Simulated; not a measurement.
System: antifluorite-type Be$_{2}$C, space group Fm-3m (No. 225), 3 atoms in the primitive cell; cubic a = 4.330 Å. The screening parameter of a hybrid of HSE form with 25 % short-range exact exchange is varied; a larger ω cuts the exact exchange off at shorter range. Method: built-in PAW, no spin polarisation, no spin-orbit coupling, 6×6×6 k mesh, 420 eV cutoff.

At ω = 0.3 Å⁻¹ the lowest conduction levels at the points plotted lie 1.73 eV (X), 4.93 eV (Γ) and 5.83 eV (L) above the valence top at Γ.

### How does each level move from ω = 0.1 Å⁻¹ to ω = 0.6 Å⁻¹?

X falls by 0.81 eV, Γ falls by 0.90 eV and L falls by 0.93 eV. The lowest is the one at X, over the whole range, so among these points the gap stays indirect.

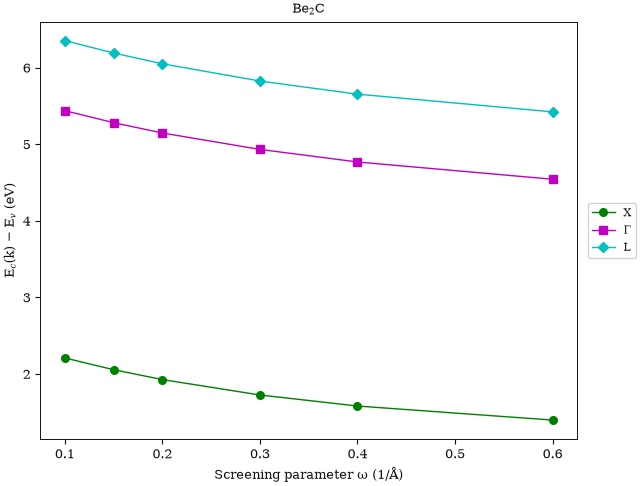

Lowest conduction level at each named k point, counted from the valence-band top at Γ.

```
   screening  X (eV)  Γ (eV)  L (eV)
 ω = 0.1 Å⁻¹    2.21    5.44    6.35
ω = 0.15 Å⁻¹    2.06    5.28    6.19
 ω = 0.2 Å⁻¹    1.93    5.15    6.05
 ω = 0.3 Å⁻¹    1.73    4.93    5.83
 ω = 0.4 Å⁻¹    1.58    4.77    5.66
 ω = 0.6 Å⁻¹    1.40    4.54    5.42
```

The k mesh is thin for exact exchange. The PAW data sets were made with another functional.

Run times: 6 timed runs behind this (inputs of 3 atoms) took 3.9 to 4 s of wall time each (median 3.9 s), on 2 threads of Arm Neoverse V2. Launch command: `dft run input.yaml --threads 2 --pin off --max-ram 5632MiB --backend cpu --events-out ev --progress --plain --runs-dir out`. The hosts were shared, and the program was a development build.
